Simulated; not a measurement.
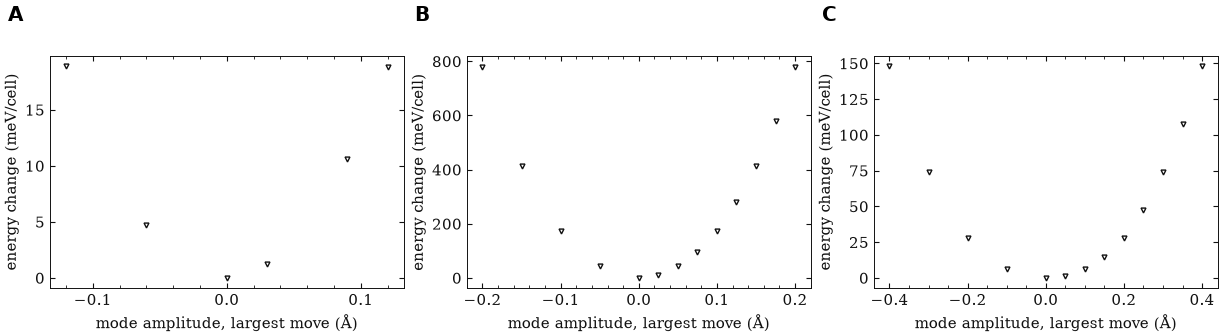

Each panel shows the energy change against mode amplitude for one of these solids: Au, Fm-3m (No. 225), 17.0 Å³/atom; InGaP₂, R3m (No. 160), 23.6 Å³/atom; Sn, Im-3m (No. 229), 26.3 Å³/atom.

How it was computed, with an electronic-structure code: a normal mode of the cell frozen into a crystal at growing amplitude, by plane-wave density functional theory with PAW datasets, free energies less that of the undisturbed cell, pressure positive in compression; scalar-relativistic. Level: PBEsol, no spin polarisation.

**Which panel belongs to which solid?**

A is InGaP₂ (energy change from 0.0 meV/cell to 18.9 meV/cell); B is Au (energy change from 0.0 meV/cell to 780.2 meV/cell); C is Sn (energy change from 0.0 meV/cell to 148.1 meV/cell).

For InGaP₂, limits of the calculation: reference crystal is not relaxed.

Time and hardware: 24 of the runs behind this (PBEsol single point; inputs of 2 to 4 atoms) took 10 s to 4 min of wall time each (median 48 s), on 2 threads of various AMD EPYC and Intel Xeon processors. The hosts were shared, and the program was a development build.
